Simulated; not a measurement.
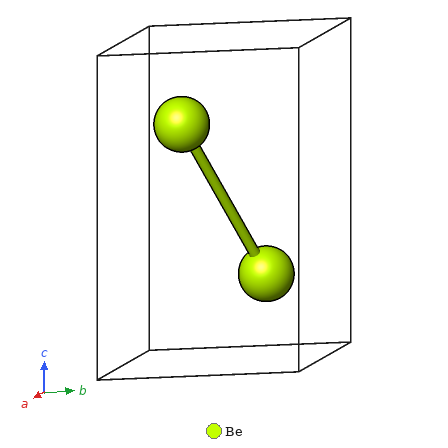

System: Be, space group P6_3/mmc (No. 194). The picture shows the cell.

Starting cell:
```yaml
crystal:
  lattice:
    - [2.29950, 0.00000, 0.00000]
    - [-1.14975, 1.99143, 0.00000]
    - [0.00000, 0.00000, 3.60090]
  atoms:
    - { symbol: Be, position: [0.33333, 0.66667, 0.25000] }
    - { symbol: Be, position: [0.66667, 0.33333, 0.75000] }
```

Computed with an electronic-structure code: one atom of a crystal moved over a plane, all else fixed, by plane-wave density functional theory with PAW datasets, free energies less that of the undisturbed cell. Level: PBEsol, no spin polarisation.

wave cutoff 420 eV; k mesh 24×24×14; occupations Gaussian; smearing width 0.15 eV; k shift (0, 0, 0) (mesh steps); start as given; moved atom 1; direction 1 (0, 1, 0) (Cartesian unit vector); direction 2 (0, 0, 1) (Cartesian unit vector).

What does the calculation give for the map of the energy change over displacement d2 and displacement d1? The grid: displacement d2 −0.6, −0.3, 0, 0.3, 0.6 Å; displacement d1 −0.6, −0.3, 0, 0.3, 0.6 Å.

At the origin the energy is lower than all eight neighbouring grid points, so a minimum lies at or close to the given structure. The energy change is least, 0.00 eV/cell, at displacement d2 of 0 Å and displacement d1 of 0 Å, and largest, 3.59 eV/cell, at displacement d2 of −0.6 Å and displacement d1 of 0.6 Å (and at equivalent points). Near the origin the softest direction lies along displacement d1; the curvature across the valley is 2.3 times that along it.

Energy change (eV/cell); rows displacement d1 (Å), columns displacement d2 (Å):
```json
{"": "-0.6", "-0.6": "2.12", "-0.3": "0.68", "0": "0.26", "0.3": "0.68", "0.6": "2.12"}
{"": "-0.3", "-0.6": "1.80", "-0.3": "0.48", "0": "0.11", "0.3": "0.48", "0.6": "1.80"}
{"": "0", "-0.6": "1.53", "-0.3": "0.34", "0": "0.00", "0.3": "0.34", "0.6": "1.53"}
{"": "0.3", "-0.6": "2.00", "-0.3": "0.58", "0": "0.18", "0.3": "0.58", "0.6": "2.00"}
{"": "0.6", "-0.6": "3.59", "-0.3": "1.34", "0": "0.73", "0.3": "1.34", "0.6": "3.59"}
```

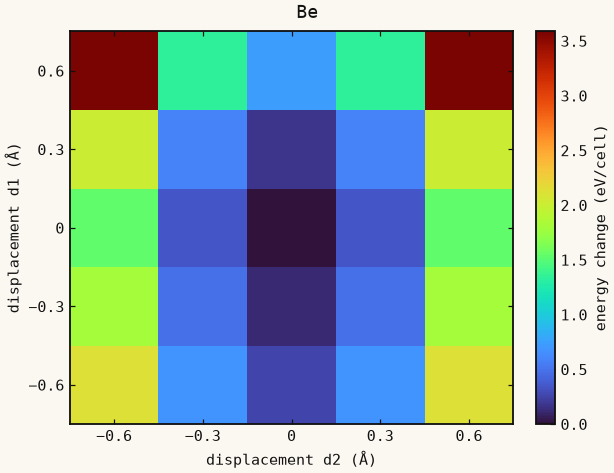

Caveats: reference crystal is not relaxed.

Cost: 15 of the runs behind this (PBEsol single point; inputs of 2 atoms) took 4.5 to 15 s of wall time each (median 15 s), on one thread of Arm Neoverse V1. Launch command: `dft run input.yaml --threads 1 --pin off --max-ram 2560MiB --backend cpu --events-out ev --progress --plain --runs-dir out`. The hosts were shared with other jobs. The program was a development build.
